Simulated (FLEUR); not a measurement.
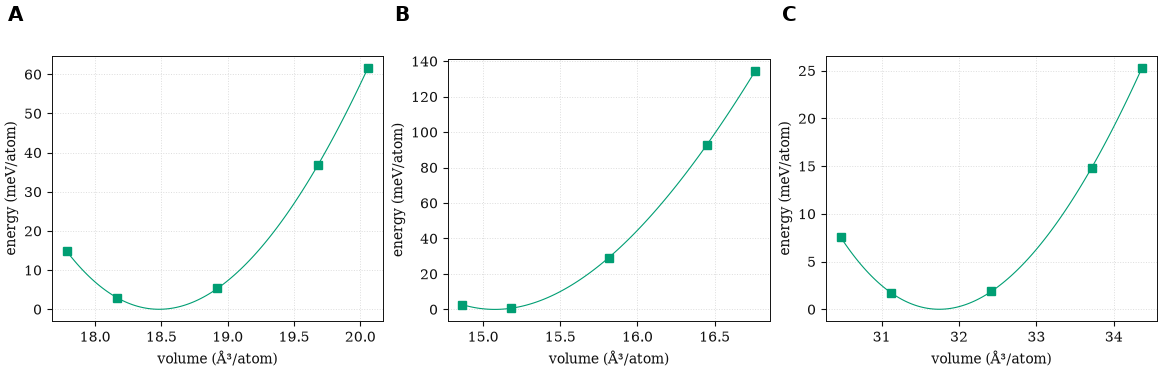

Each panel shows the energy against volume for one of these solids: Nb, Fm-3m (No. 225); Pb, C2/m (No. 12); Pt, P6_3/mmc (No. 194).

Method: all-electron LAPW DFT, no spin polarisation; energies at scaled volumes of the given cell, shape and fractions fixed, counted from the fit's minimum, third-order Birch-Murnaghan fit (FLEUR MaX-R8.1 (later development tree)). Level: SCAN.

Question: Match the panels to the solids.

Answer: A is Nb (energy from 2.96 meV/atom to 61.60 meV/atom, V0 18.48 Å³/atom, B0 169 GPa); B is Pt (energy from 1 meV/atom to 134 meV/atom, V0 15.07 Å³/atom, B0 287 GPa); C is Pb (energy from 1.73 meV/atom to 25.28 meV/atom, V0 31.74 Å³/atom, B0 43.7 GPa).

For Pb, limits of the calculation: spin-orbit coupling left out, heavy elements; the atomic fractions, and in a volume scan the shape, are frozen while scaling, which makes layered, chain and framework solids too stiff.

For Pt, limits of the calculation: spin-orbit coupling left out, heavy elements; the atomic fractions, and in a volume scan the shape, are frozen while scaling, which makes layered, chain and framework solids too stiff.
